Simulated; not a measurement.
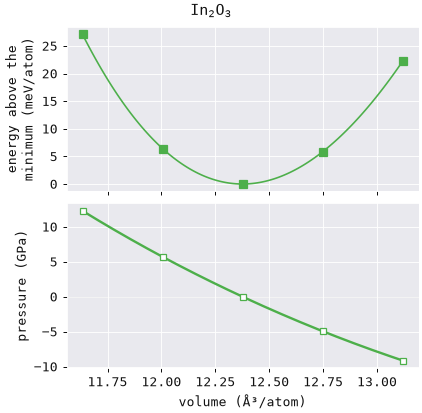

Plotted: energy above the minimum and pressure against volume for In₂O₃, space group R-3c (No. 167).

Cell as given: a = 5.735 Å, b = 5.735 Å, c = 5.735 Å, α = 56.87°, β = 56.87°, γ = 56.87°; 10 atoms.

Calculation: third-order Birch-Murnaghan fit to density functional energies at scaled volumes of the given relaxed cell, shape and atoms relaxed at each volume (as far as symmetry leaves them free); energies count from the fitted minimum; plane waves with PAW datasets, Γ-centred k mesh. Level: LDA, no spin polarisation.

- wave cutoff: 420 eV
- k mesh: 6×6×6
- occupations: Gaussian
- smearing width: 0.02 eV

Give the fitted equation-of-state parameters.

Answer. A third-order Birch–Murnaghan fit gives V0 = 12.38 Å³/atom, B0 = 176 GPa and B′ = 4.0.

What does the pressure do across the range?

Answer. It falls from 12.28 GPa at volume 11.634 Å³/atom to −9.13 GPa at 13.119 Å³/atom, and changes sign near 12.38 Å³/atom.

Cost: 5 of the runs behind this (inputs of 10 atoms) needed 36 s to 2.9 min of wall time each (median 38 s), on 2 threads of Arm Neoverse V1 or Intel Xeon at 2.5 GHz (Skylake/Cascade Lake). The hosts were shared, so the times are rough. The program was a development build.
